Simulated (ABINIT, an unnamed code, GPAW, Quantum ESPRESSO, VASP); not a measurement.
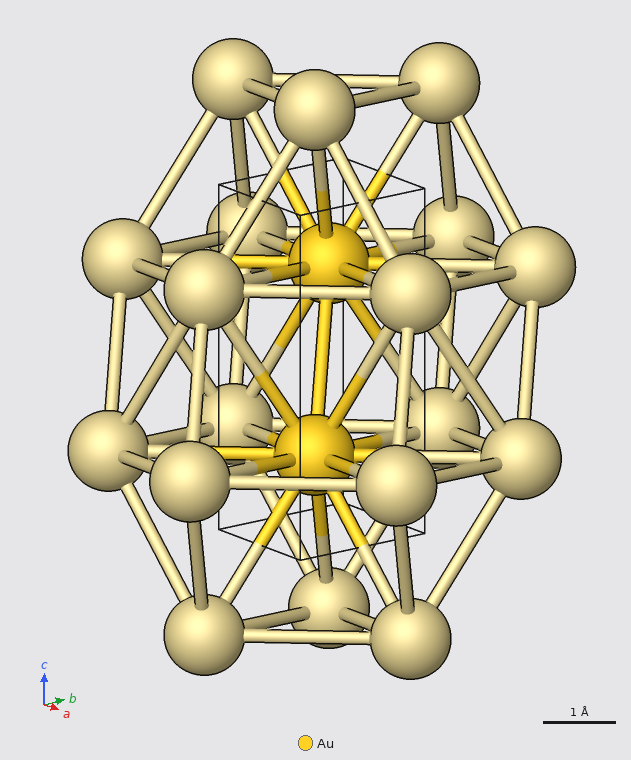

Au, hexagonal close-packed (Mg type), space group P6₃/mmc (No. 194), a = 2.900 Å, b = 2.900 Å, c = 4.880 Å, α = 90.00°, β = 90.00°, γ = 120.00° (17.77 Å³/atom). Structure drawing (ball-and-stick), viewed slightly off an axis. One conventional unit cell is outlined, and atoms on its boundary appear in each equivalent place. Every bond is drawn to its end, so some atoms lie outside the box, in fainter colours. The cell is a structure as deposited in the Crystallography Open Database. This isn't the form of Au at room conditions, which is fcc.

The cell was scaled uniformly, at fixed shape and fractional positions, in five programs or potential sets. Alike in all runs: functional PBE; k mesh 11 × 11 × 6 on the run's cell of 2 atoms; occupations fermi-dirac, width 0.05 eV; no spin polarisation; no spin-orbit coupling.

Energies from ABINIT (JTH PAW PBE v2.0):

| volume (Å³/atom) | E − E(lowest point) (meV/atom) |
| --- | --- |
| 16.705 | 50.06 |
| 17.060 | 25.47 |
| 17.416 | 9.61 |
| 17.771 | 1.44 |
| 18.127 | 0.00 |
| 18.482 | 4.43 |
| 18.837 | 13.99 |

**Fit a third-order Birch-Murnaghan equation of state to these points.**

V0 = 18.03 Å³/atom, B0 = 139 GPa and B0′ = 5.8. V0 lies 1.5 % above the volume of the cell as given.

The same fit in all programs:

```tsv
program	V0 (Å³/atom)	B0 (GPa)	B0′
ABINIT (JTH PAW PBE v2.0)	18.03	139	5.8
VASP (PBE potentials, release 64 Au)	17.99	138	5.7
GPAW (PAW data 1.2.1)	18.24	137	5.8
unnamed code (unnamed-code PAW soft_1)	?	?	?
Quantum ESPRESSO (SSSP 1.3 efficiency)	17.91	141	5.7
```

**What does the unnamed code (unnamed-code PAW soft_1) give?**

V0 = 18.00 Å³/atom, B0 = 139 GPa and B0′ = 5.7. The other rows span 17.91 to 18.24 Å³/atom and 137 to 141 GPa.

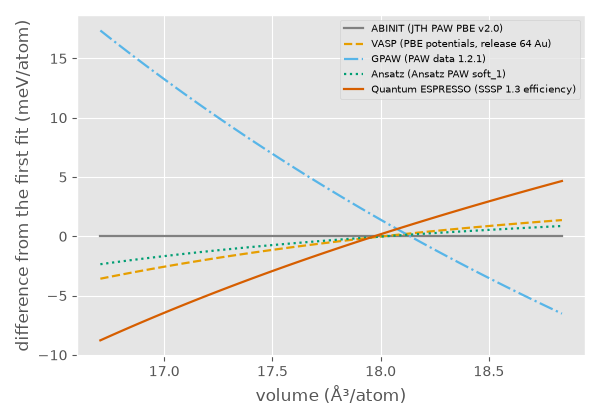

Each fitted curve, counted from its own minimum, less that of ABINIT (JTH PAW PBE v2.0). With one functional throughout, the spread comes from potentials, basis sets and numerical settings; B0′ is uncertain by a few tenths over so narrow a range.

Caveat: the cell was scaled at fixed shape and fractional positions, which overstates the stiffness of a crystal with free parameters, most of all of layers and chains.

How long it took:

- ABINIT: on 1 thread of an Arm Neoverse V1, started by `abinit run.abi > log 2>&1`.
- VASP: on 1 core of an Intel Xeon 6975P-C (Granite Rapids), started by `mpirun -np 1 vasp_std > vasp.out`.
- GPAW: on 1 thread of an Arm Neoverse N1, started by `OMP_NUM_THREADS=1 python run.py`.
- unnamed code: 11 s of wall time on 1 thread of an Intel Xeon at 2.3 GHz.
- Quantum ESPRESSO: on 1 thread of an Arm Neoverse V1, started by `OMP_NUM_THREADS=1 pw.x -in pw.in > pw.out`.

A single run on a host shared with other jobs, which can slow it, covers the whole scan over volumes. The unnamed code was a development build. The version of Quantum ESPRESSO was 7.5.
